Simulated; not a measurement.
# CrPdO2 (R-3m): further runs

Aim: see how the results for CrPdO2 move with the level of theory and the settings. Levels: RPBE, revPBE, BLYP, PBE, LDA. Tasks: relaxation of cell and atoms, single point.

Program: an electronic-structure code. These are calculated values, not measurements. Logs are shortened: lines on timing, memory, paths and dates and some standing lists are left out, and cuts for length are marked.

### 1 The structure

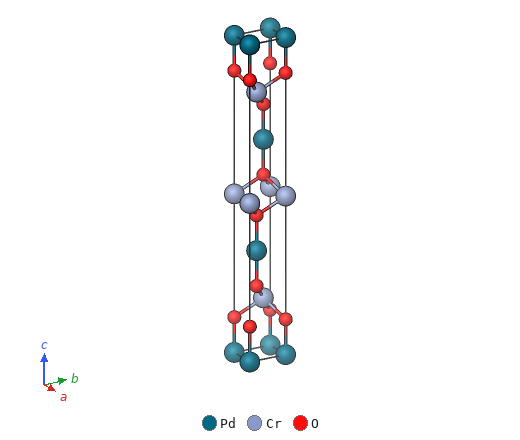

The structure, seen slightly off an axis (palladium blue, chromium light blue, oxygen red).

The cell is a database's computed one.

### 2 Relaxation of cell and atoms, RPBE, collinear spin, ferromagnetic start

Contents of input.yaml:

```yaml
crystal:
  lattice:
    - [1.4720562901, 0.8498920953, 6.0193976397]
    - [-1.4720562901, 0.8498920953, 6.0193976397]
    - [0.0, -1.6997841907, 6.0193976397]
  atoms:
    - { symbol: Pd, position: [0.0, 0.0, 0.0] }
    - { symbol: Cr, position: [0.5, 0.5, 0.5], spin: 3.0 }
    - { symbol: O, position: [0.11132591, 0.11132591, 0.11132591] }
    - { symbol: O, position: [0.88867409, 0.88867409, 0.88867409] }
hamiltonian:
  xc: rpbe
  pseudopotentials: { kind: paw }
magnetization:
  spin_polarized: true
kpoints:
  mp_grid: { grid: [10, 10, 10] }
scf:
  occupations: { method: fermi_dirac, width: 0.05 }
output:
  forces: true
  stress: true
relax:
  f_tol: 0.01
  max_steps: 40
  cell: { stress_tol: 0.05 }
```

Potentials or basis: built-in PAW.

Launch:

```bash
dft run input.yaml --threads 2 --pin off --max-ram 5632MiB --backend cpu --events-out ev --progress --plain --runs-dir out
```

Log:

```text
Warning: RAYON_NUM_THREADS=2 ignored (pool sized by the plan → 2); use --threads N
basis.fft_grid_basis auto: the FFT boxes are laid along the combinations [[1, 0, -1], [0, 1, -1], [0, 0, 1]] of the cell's own vectors, 2.944, 2.944 and 6.255 Å long. The dense box has 20×20×45 points. Along the cell's own vectors, as sized, it would have 45×45×45, 5.06 times as many. Of the 12 symmetry operations that the crystal satisfies within crystal.symmetry.tolerance (time reversal apart; of a slab, those that keep its plane) the dense box along the cell's own vectors carries 12, and the one as laid loses 8 of those. basis.fft_grid_basis: typed keeps the cell's own vectors: state it where this run's energies or levels are differenced outside the engine with another run's, or held beside a run that keeps those vectors.
Engine: dft, x86_64-unknown-linux-gnu
Pseudopotentials: kind: paw
Pseudopotential: Pd, paw, valence charge 18, recommended cutoff 420 eV (normal), Pd.paw
Pseudopotential: Cr, paw, valence charge 14, recommended cutoff 420 eV (normal), Cr.paw
Pseudopotential: O, paw, valence charge 6, recommended cutoff 420 eV (normal), O.paw
Functional definition: RPBE
  parameter kappa = 0.804
  parameter beta = 0.06672455060314922
  exchange = rpbe_x(kappa = kappa, mu = beta*pi^2/3)
  correlation = pbe_c(beta = beta)
Crystal: 4 atoms, lattice volume = 45.185 Å³
Basis set: ecut = 420 eV, 885 PW (Γ), FFT grids on a1−a3, a2−a3, a3, exchange–correlation on 40×40×90 points (8 copies of the dense FFT grid, shifted against one another)
Bands: 29, of which v1, the nominal top of the filled ones, is band 22 counted from 1 (21 counted from 0)
Symmetry: 12 space group operations
Space group: R-3m (ITA 166), of the structure as read, at distance tolerance 3.6e-5 Å
Magnetic group: BNS 166.97 (UNI 1327), of the structure as read, at distance tolerance 3.6e-5 Å
k-points: 116 of 1000
Non-local potential: Pd, projectors of the file, l = 0: 2, l = 1: 2, l = 2: 2, l = 3: 1
Non-local potential: Cr, projectors of the file, l = 0: 3, l = 1: 2, l = 2: 3, l = 3: 1
Non-local potential: O, projectors of the file, l = 0: 2, l = 1: 2, l = 2: 1
PAW form: soft (Blöchl's): semilocal exchange-correlation on the pseudo side does not see the compensation charge
PAW frozen core: Pd, regenerated for the run's functional, and the local potential with it (the file was generated under x = pbe(κ = 0.804, μ = 0.2195149727645171), c = pbe(β = 0.06672455060314922))
PAW frozen core: Cr, regenerated for the run's functional, and the local potential with it (the file was generated under x = pbe(κ = 0.804, μ = 0.2195149727645171), c = pbe(β = 0.06672455060314922))
PAW frozen core: O, regenerated for the run's functional, and the local potential with it (the file was generated under x = pbe(κ = 0.804, μ = 0.2195149727645171), c = pbe(β = 0.06672455060314922))
PAW one-centre angular grid: Pd, 590 points (default); XC on 64 Gauss nodes
PAW one-centre angular grid: Cr, 590 points (default); XC on 64 Gauss nodes
PAW one-centre angular grid: O, 110 points (default); XC on 64 Gauss nodes
Initial density: superposition of atomic densities (chi_scale 0.1, normalization cell, long waves kept (reshape's long-wave potential 0.23 eV rms))
Starting moments: Σ|m| = 3 μB on 1 of 4 sites
Initial wavefunctions: pseudopotential atomic-orbital guess
Functional: x = rpbe, c = pbe(β = 0.06672455060314922)
SCF iter   1: F=—  HF=-11502.562582 eV  |F-HF|=—  |Δ(HF+E_count)|=         —  Δρ=6.95e-2 (↑6.95e-2 ↓5.46e-2)  dr2=6.34e0  dr2_m=2.98e-1  M=2.752 μB ∫|m|=2.996 μB  β_m=0.30  ethr=3.10e-3  ⟨swp⟩=5.6  Hψ=24253  notcnv=0
Mixer restart at iter 1: flushing history
preconditioner: auto → Kerker (q_TF=auto, 2.716 Å⁻¹)  [metal: Δε(μ)=0.032 eV  Ē_g=10.461 eV  σ=0.050 eV  W_gap=0.16  n_scr=16 (ndim 8)  ℏωp=29.2 eV  f_vac=0.000  D(μ)=1.18/eV (n_scr^D=4)]
spin=Collinear: Kerker preconditioning applied to the charge; magnetization (m = ρ↑ − ρ↓) channel mixes plain (no charge-response kernel on spin).
SCF iter   2: F=—  HF=-11501.841324 eV  |F-HF|=—  |Δ(HF+E_count)|=   7.21e-1  Δρ=4.03e-2 (↑4.03e-2 ↓3.47e-2)  dr2=1.35e0  dr2_m=1.73e-1  M=2.823 μB ∫|m|=3.022 μB  β_m=0.46  ethr=3.10e-3  ⟨swp⟩=2.1  Hψ=11203  notcnv=0  defer=187
SCF iter   3: F=—  HF=-11501.635158 eV  |F-HF|=—  |Δ(HF+E_count)|=   2.06e-1  Δρ=1.42e-2 (↑1.42e-2 ↓1.37e-2)  dr2=1.61e-1  dr2_m=2.59e-2  M=2.819 μB ∫|m|=3.009 μB  β_m=0.59  ethr=3.08e-3  ⟨swp⟩=2.0  Hψ=9471  notcnv=0  defer=270
SCF iter   4: F=—  HF=-11501.637179 eV  |F-HF|=—  |Δ(HF+E_count)|=         —  Δρ=4.39e-3 (↑4.39e-3 ↓2.72e-3)  dr2=1.45e-2  dr2_m=6.51e-4  M=2.804 μB ∫|m|=2.976 μB  β_m=0.59  ethr=3.66e-4  ⟨swp⟩=2.6  Hψ=12253  notcnv=0  defer=313
Mixer restart at iter 4: flushing history
SCF iter   5: F=—  HF=-11501.639342 eV  |F-HF|=—  |Δ(HF+E_count)|=   2.16e-3  Δρ=1.53e-3 (↑1.53e-3 ↓1.50e-3)  dr2=2.47e-3  dr2_m=1.45e-4  M=2.813 μB ∫|m|=2.985 μB  β_m=0.66  ethr=3.30e-5  ⟨swp⟩=2.5  Hψ=11296  notcnv=0  defer=313
SCF iter   6: F=—  HF=-11501.639641 eV  |F-HF|=—  |Δ(HF+E_count)|=   2.99e-4  Δρ=9.96e-4 (↑9.96e-4 ↓7.89e-4)  dr2=9.84e-4  dr2_m=3.91e-5  M=2.812 μB ∫|m|=2.979 μB  β_m=0.83  ethr=5.62e-6  ⟨swp⟩=2.9  Hψ=11197  notcnv=0  defer=318
SCF iter   7: F=—  HF=-11501.640055 eV  |F-HF|=—  |Δ(HF+E_count)|=   4.15e-4  Δρ=4.61e-4 (↑4.61e-4 ↓2.61e-4)  dr2=2.73e-4  dr2_m=1.12e-5  M=2.816 μB ∫|m|=2.982 μB  β_m=0.92  ethr=2.24e-6  ⟨swp⟩=2.0  Hψ=11150  notcnv=0  defer=320
SCF iter   8: F=—  HF=-11501.640075 eV  |F-HF|=—  |Δ(HF+E_count)|=   1.98e-5  Δρ=1.22e-4 (↑1.22e-4 ↓1.09e-4)  dr2=2.83e-5  dr2_m=1.80e-7  M=2.816 μB ∫|m|=2.980 μB  β_m=0.91  ethr=6.21e-7  ⟨swp⟩=2.1  Hψ=9057  notcnv=0  defer=320
[... 73 lines left out ...]
SCF iter   1: F=—  HF=-11501.706232 eV  |F-HF|=—  |Δ(HF+E_count)|=         —  Δρ=3.17e-4 (↑3.17e-4 ↓2.00e-4)  dr2=9.99e-5  dr2_m=6.07e-6  M=2.819 μB ∫|m|=3.028 μB  β_m=0.65  ethr=2.01e-7  ⟨swp⟩=2.2  Hψ=29514  notcnv=0
preconditioner: auto → none  [metal: Δε(μ)=0.037 eV  Ē_g=10.210 eV  σ=0.050 eV  W_gap=0.18  n_scr=4 (ndim 8)  ℏωp=28.5 eV  f_vac=0.010  D(μ)=1.05/eV (n_scr^D=2)]
SCF iter   2: F=—  HF=-11501.706281 eV  |F-HF|=—  |Δ(HF+E_count)|=   4.91e-5  Δρ=4.48e-4 (↑4.48e-4 ↓4.05e-4)  dr2=4.04e-4  dr2_m=4.33e-6  M=2.820 μB ∫|m|=3.030 μB  β_m=0.25  ethr=2.01e-7  ⟨swp⟩=2.0  Hψ=11133  notcnv=0  recentre
SCF iter   3: F=—  HF=-11501.706209 eV  |F-HF|=—  |Δ(HF+E_count)|=   7.13e-5  Δρ=1.00e-4 (↑1.00e-4 ↓8.18e-5)  dr2=8.60e-6  dr2_m=1.41e-6  M=2.819 μB ∫|m|=3.028 μB  β_m=0.27  ethr=2.01e-7  ⟨swp⟩=2.0  Hψ=9947  notcnv=0
SCF iter   4: F=—  HF=-11501.706217 eV  |F-HF|=—  |Δ(HF+E_count)|=   7.32e-6  Δρ=6.47e-5 (↑4.72e-5 ↓6.47e-5)  dr2=1.75e-6  dr2_m=6.78e-7  M=2.819 μB ∫|m|=3.028 μB  β_m=0.64  ethr=1.95e-8  ⟨swp⟩=2.5  Hψ=9143  notcnv=0
SCF iter   5: F=—  HF=-11501.706233 eV  |F-HF|=—  |Δ(HF+E_count)|=   1.63e-5  Δρ=2.26e-5 (↑1.20e-5 ↓2.26e-5)  dr2=3.34e-7  dr2_m=6.51e-8  M=2.819 μB ∫|m|=3.028 μB  β_m=0.72  ethr=3.98e-9  ⟨swp⟩=2.1  Hψ=11608  notcnv=0
SCF iter   6: F=—  HF=-11501.706235 eV  |F-HF|=—  |Δ(HF+E_count)|=   1.91e-6  Δρ=1.17e-5 (↑1.17e-5 ↓9.96e-6)  dr2=2.44e-7  dr2_m=3.69e-9  M=2.819 μB ∫|m|=3.028 μB  β_m=0.60  ethr=7.58e-10  ⟨swp⟩=2.0  Hψ=11407  notcnv=0
SCF iter   7: F=-11501.706235 eV  HF=-11501.706235 eV  |F-HF|=3.37e-7  |Δ(HF+E_count)|=   1.48e-7  Δρ=1.41e-5 (↑1.41e-5 ↓7.84e-6)  dr2=3.58e-7  dr2_m=7.38e-9  M=2.819 μB ∫|m|=3.028 μB  ethr=5.54e-10  ⟨swp⟩=1.9  Hψ=21438  notcnv=0
SCF 6 converged in 7 iterations: F = -11501.706235 eV  dr2 = 3.58e-7
relax step   6: F+E_penalty+E_count = -11501.70623469 eV  Δ(F+E_penalty+E_count) = +2.196e-4 eV  max|allowed force component| = 1.542e-3 eV/Å  Δτ_max = 0.0007 Å  P = +0.020 GPa  Ω = 47.616 Å³  energy of the carried Pulay correction = -3.588e-4 eV  (7 SCF iters, dr2 threshold 4.00e-7 eV, accepted)
iter 1 solved again at ethr=5.49e-8 eV; its pass at ethr=3.10e-3 eV (dr2=2.42e-5 eV) is discarded
SCF iter   1: F=—  HF=-11501.706599 eV  |F-HF|=—  |Δ(HF+E_count)|=         —  Δρ=9.65e-6 (↑9.23e-6 ↓9.65e-6)  dr2=2.36e-8  dr2_m=1.26e-9  M=2.819 μB ∫|m|=3.028 μB  β_m=0.65  ethr=5.49e-8  ⟨swp⟩=3.1  Hψ=42373  notcnv=0
preconditioner: auto → none  [metal: Δε(μ)=0.037 eV  Ē_g=10.212 eV  σ=0.050 eV  W_gap=0.19  n_scr=4 (ndim 8)  ℏωp=28.5 eV  f_vac=0.010  D(μ)=1.05/eV (n_scr^D=2)]
SCF iter   2: F=—  HF=-11501.706600 eV  |F-HF|=—  |Δ(HF+E_count)|=   1.17e-6  Δρ=3.72e-6 (↑3.72e-6 ↓3.42e-6)  dr2=1.08e-8  dr2_m=4.05e-10  M=2.819 μB ∫|m|=3.028 μB  β_m=0.53  ethr=5.37e-11  ⟨swp⟩=2.0  Hψ=10284  notcnv=0
SCF iter   3: F=—  HF=-11501.706600 eV  |F-HF|=—  |Δ(HF+E_count)|=   1.51e-8  Δρ=2.73e-6 (↑2.62e-6 ↓2.73e-6)  dr2=9.34e-9  dr2_m=5.54e-10  M=2.819 μB ∫|m|=3.028 μB  β_m=0.48  ethr=2.46e-11  ⟨swp⟩=2.0  Hψ=9511  notcnv=0
SCF iter   4: F=—  HF=-11501.706600 eV  |F-HF|=—  |Δ(HF+E_count)|=   5.29e-9  Δρ=2.32e-6 (↑2.32e-6 ↓1.40e-6)  dr2=9.97e-9  dr2_m=1.26e-10  M=2.819 μB ∫|m|=3.028 μB  β_m=0.38  ethr=2.12e-11  ⟨swp⟩=2.2  Hψ=9816  notcnv=0
SCF iter   5: F=—  HF=-11501.706600 eV  |F-HF|=—  |Δ(HF+E_count)|=   1.50e-9  Δρ=8.58e-7 (↑8.58e-7 ↓5.32e-7)  dr2=1.02e-9  dr2_m=4.33e-11  M=2.819 μB ∫|m|=3.028 μB  β_m=0.64  ethr=2.12e-11  ⟨swp⟩=1.4  Hψ=6837  notcnv=0
SCF iter   6: F=—  HF=-11501.706600 eV  |F-HF|=—  |Δ(HF+E_count)|=   1.68e-9  Δρ=4.16e-7 (↑4.16e-7 ↓3.20e-7)  dr2=3.38e-10  dr2_m=6.56e-12  M=2.819 μB ∫|m|=3.028 μB  β_m=0.50  ethr=2.32e-12  ⟨swp⟩=2.3  Hψ=8521  notcnv=0
SCF iter   7: F=—  HF=-11501.706600 eV  |F-HF|=—  |Δ(HF+E_count)|=  3.82e-10  Δρ=1.28e-7 (↑8.92e-8 ↓1.28e-7)  dr2=1.82e-11  dr2_m=1.40e-12  M=2.819 μB ∫|m|=3.028 μB  β_m=0.71  ethr=1.00e-12  ⟨swp⟩=2.0  Hψ=10143  notcnv=0
SCF iter   8: F=-11501.706600 eV  HF=-11501.706600 eV  |F-HF|=3.64e-12  |Δ(HF+E_count)|=  4.73e-11  Δρ=5.29e-8 (↑5.29e-8 ↓2.72e-8)  dr2=2.68e-12  dr2_m=1.76e-13  M=2.819 μB ∫|m|=3.028 μB  ethr=1.00e-12  ⟨swp⟩=2.8  Hψ=20973  notcnv=0
SCF 7 converged in 8 iterations: F = -11501.706600 eV  dr2 = 2.68e-12
relax step   7: F+E_penalty+E_count = -11501.70659986 eV  Δ(F+E_penalty+E_count) = -3.652e-4 eV  max|allowed force component| = 1.873e-3 eV/Å  Δτ_max = 0.0000 Å  P = +0.024 GPa  Ω = 47.616 Å³  stress off target by 3.91e-2 GPa  SCF on the basis re-selected at this cell (its energy is not comparable with the rows above)  (8 SCF iters)
basis re-selected at this cell: Δ(F+E_penalty+E_count) = -3.652e-4 eV, ΔP = +0.004 GPa vs the last step (what re-selecting the basis moved, of the pressure what is left beyond the Pulay correction that the steps carried, after the strain that the cell walked since its last selection, with what the two solves' SCF thresholds leave and, on support functions, any second-order correction that the steps lacked; it is no measure of the basis error at this ecutwfc). This SCF's stress stands 3.91e-2 GPa from its target on what of the cell is left free (relax.cell.stress_tol is 5.00e-2 GPa) and its largest allowed force component is 1.87e-3 eV/Å (relax.f_tol is 1.00e-2 eV/Å): within both
SCF converged after 8 iterations
Magnetization: 2.8190 μB (23.4095 up, 20.5905 down)
Absolute magnetization: 3.0306 μB (∫|ρ↑−ρ↓|, with the PAW one-centre terms)
Spin contamination: 0.1387 ħ² per cell (⟨S²⟩ above its minimum at these occupations)
Per-site moments (μB) at R_I (Å): [(-0.027284657121832895, 0.8446699046027033), (2.37298578841928, 0.8250594304560491), (-0.013920317986932797, 0.8250594304560491), (-0.013920317986932813, 0.8250594304560491)]
Free energy (F): -11501.706600 eV
Harris-Foulkes:  -11501.706600 eV  (|F-HF|=3.64e-12)
Internal energy: -11501.697423 eV  (E = F + TS)
E sigma→0 (E₀):  -11501.702012 eV
Entropy (-TS):   -0.009177 eV (-2.294 meV/atom)
Fermi energy:    12.814970 eV
--- Per-component energies (eV) ---
  E_band       = -460.826292
  E_kinetic    = 1201.779602
  E_local      = -4338.227375  (includes V_loc(G=0)·N_el)
  E_nonlocal   = 391.774767
  E_hartree    = 1747.924134
  E_xc         = -453.877731
  E_vxc        = -573.926370  (∫ρ·V_xc dr)
  E_paw        = -5277.251759  (= ΣΔE_a)
  E_vpaw       = -638.080477  (= ΣTr[D̂ρ^β])
  E_aug_tail   = 0.005302  (compensation charges beyond the density's cutoff)
  E_ewald      = -4773.622943
  E_core_change = -0.201421  (= ΣΔE_core)
  E_smearing   = -0.009177  (= −TS)
  E_closure    = -0.000000  (closes the sum)
  Σ components = -11501.706600   (vs F -11501.706600, Δ=0.00e0)
--- Forces (eV/Å), atoms counted from 1 ---
  atom   1  Pd     0.00000000    -0.00000000     0.00000000
  atom   2  Cr    -0.00000000    -0.00000000     0.00000000
  atom   3  O      0.00000000     0.00000000    -0.00187302
  atom   4  O      0.00000000    -0.00000000     0.00187302
  max |Σ_I F_I| component: 2.17e-19 eV/Å
--- Stress (GPa, compression-positive) ---
        0.039055       0.000000       0.000000
        0.000000       0.039055       0.000000
        0.000000       0.000000      -0.005371
  P = ⅓ Tr σ = 0.0242 GPa (0.242 kbar)
--- Relaxed structure (5 steps of the walk, 5 accepted, 2 SCFs on fresh bases) ---
  F+E_penalty+E_count = -11501.70659986 eV   max|allowed force component| = 1.873e-3 eV/Å   (the final SCF, on the basis selected at the relaxed cell)
  cell:  # Å, volume = 47.6162 Å³
    - [1.5032199554452759, 0.8678844459107046, 6.083013740036057]
    - [-1.5032199554452759, 0.8678844459107046, 6.083013740036057]
    - [1.1957578244368752e-33, -1.7357688918719367, 6.083013740028847]
  atoms:
    - { symbol: Pd, position: [-3.001967520632387e-21, -3.0019675206329043e-21, -3.0019675206023452e-21] }
    - { symbol: Cr, position: [0.49999999999999994, 0.49999999999999994, 0.5] }
    - { symbol: O, position: [0.1122077917695309, 0.1122077917695309, 0.11220779176953093] }
    - { symbol: O, position: [0.887792208230469, 0.887792208230469, 0.8877922082304691] }
```

Wall time 46 s (2 threads of Intel Xeon Platinum 8375C at 2.90GHz (Ice Lake), shared host); peak memory 0.61 GiB.

What came out:

```
Free energy                            : -11501.7066 eV
Relaxed volume                         : 11.90 Å³/atom
Relaxed cell                           : a = 6.326 Å, b = 6.326 Å, c = 6.326 Å, α = 27.49°, β = 27.49°, γ = 27.49°
Space group after relaxing (to 0.05 Å) : R-3m (No. 166)
Energy gained by relaxing              : 16.4 meV/atom
Ionic steps                            : 7
Pressure after relaxing                : 0.0 GPa
Net moment                             : 2.82 μB per cell
Absolute moment                        : 3.03 μB per cell
Site moments                           : Pd -0.03; Cr +2.37; O -0.01 μB
```

Step by step:
| step | energy change (eV) | largest force (eV/Å) | volume (Å³) |
| --- | --- | --- | --- |
| 1 | 0.0000 | 0.0871 | 45.18 |
| 2 | -0.0518 | 0.0689 | 46.87 |
| 3 | -0.0554 | 0.0257 | 47.45 |
| 4 | -0.0553 | 0.0034 | 47.51 |
| 5 | -0.0656 | 0.0030 | 47.51 |
| 6 | -0.0654 | 0.0015 | 47.62 |
| 7 | -0.0658 | 0.0019 | 47.62 |

Final structure:
```yaml
crystal:
  lattice:
    - [1.50322, 0.86788, 6.08301]
    - [-1.50322, 0.86788, 6.08301]
    - [0.00000, -1.73577, 6.08301]
  atoms:
    - { symbol: Pd, position: [0.00000, 0.00000, 0.00000] }
    - { symbol: Cr, position: [0.50000, 0.50000, 0.50000] }
    - { symbol: O, position: [0.11221, 0.11221, 0.11221] }
    - { symbol: O, position: [0.88779, 0.88779, 0.88779] }
```

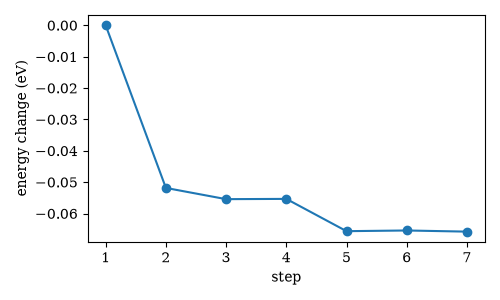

Energy along the run.

Caveat: the plane-wave basis is chosen anew once the cell has moved, so the energies of steps on either side of that aren't comparable; the pressure holds a Pulay correction of +0.5 GPa for the finite cutoff; a cell with one magnetic atom can't hold antiferromagnetic order, which such compounds often take; the PAW data sets come from PBE, with cores solved anew for the run's functional, which leaves a small shift of forces and pressure.

### 3 Relaxation of cell and atoms, revPBE, collinear spin, ferromagnetic start

Edit input.yaml of step 2 so:

```diff
@@ -11,3 +11,3 @@
 hamiltonian:
-  xc: rpbe
+  xc: revpbe
   pseudopotentials: { kind: paw }
```

Potentials or basis: built-in PAW.

Launch:

```bash
dft run input.yaml --threads 2 --pin off --max-ram 5632MiB --backend cpu --events-out ev --progress --plain --runs-dir out
```

It took 30 s on 2 threads of Intel Xeon 6975P-C (Granite Rapids), shared host; peak memory 0.59 GiB.

The run converged. Its results:

```
Free energy                            : -11497.1940 eV
Relaxed volume                         : 11.80 Å³/atom
Relaxed cell                           : a = 6.312 Å, b = 6.312 Å, c = 6.312 Å, α = 27.47°, β = 27.47°, γ = 27.47°
Space group after relaxing (to 0.05 Å) : R-3m (No. 166)
Energy gained by relaxing              : 11.7 meV/atom
Ionic steps                            : 7
Pressure after relaxing                : 0.0 GPa
Net moment                             : 2.82 μB per cell
Absolute moment                        : 3.01 μB per cell
Site moments                           : Pd -0.03; Cr +2.36; O -0.01 μB
```

The path:
```
step  energy change (eV)  largest force (eV/Å)  volume (Å³)
   1              0.0000                0.1034        45.18
   2             -0.0363                0.0461        46.61
   3             -0.0383                0.0198        47.08
   4             -0.0382                0.0027        47.13
   5             -0.0467                0.0023        47.13
   6             -0.0465                0.0014        47.21
   7             -0.0468                0.0015        47.21
```

Final structure:
```
Pd Cr O
1.0
     1.49845    0.86513    6.06990
    -1.49845    0.86513    6.06990
     0.00000   -1.73027    6.06990
Pd Cr O
1 1 2
Direct
  0.00000 0.00000 0.00000
  0.50000 0.50000 0.50000
  0.11215 0.11215 0.11215
  0.88785 0.88785 0.88785
```

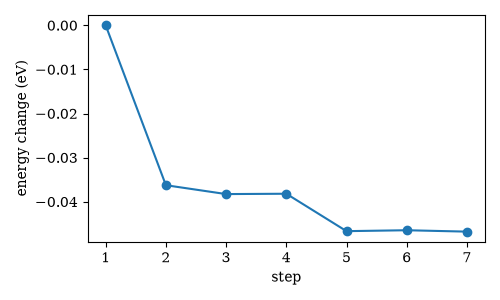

Energy along the run.

Caveat: the plane-wave basis is chosen anew once the cell has moved, so the energies of steps on either side of that aren't comparable; the pressure holds a Pulay correction of +0.5 GPa for the finite cutoff; a cell with one magnetic atom can't hold antiferromagnetic order, which such compounds often take; the PAW data sets come from PBE, with cores solved anew for the run's functional, which leaves a small shift of forces and pressure.

(Part 1 of 2 ends here.)
